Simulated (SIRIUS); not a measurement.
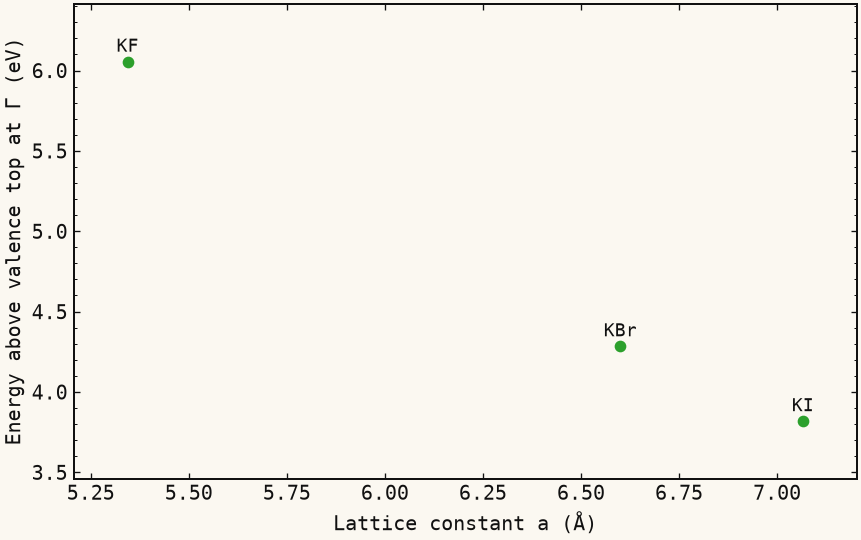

Lowest conduction level at Γ, counted from the valence-band top at Γ, for three rocksalt crystals against the lattice constant, each in its database cell. All by SIRIUS LAPW with PBEsol, without spin-orbit coupling, no moments; potentials: all-electron FP-LAPW.

Question: How does the value at Γ change from F to I?

Answer: KF 6.05, KBr 4.28 and KI 3.82 eV: it falls at each step to the heavier element.

| compound | a (Å) | k mesh | Γ (eV) |
| --- | --- | --- | --- |
| KF | 5.344 | 9×9×9 | 6.05 |
| KBr | 6.600 | 7×7×7 | 4.28 |
| KI | 7.066 | 7×7×7 | 3.82 |

LDA, GGA and most meta-GGA functionals understate gaps. Spin-orbit coupling is left out, which matters for I and Br. The cells are as the databases list them, so they lie at different pressures for this functional.

Run times: 3 timed runs behind this (inputs of 2 atoms) needed 61 to 93 s of wall time each, on one thread of various AMD EPYC, Arm Neoverse and Intel Xeon processors. The hosts were shared with other jobs.
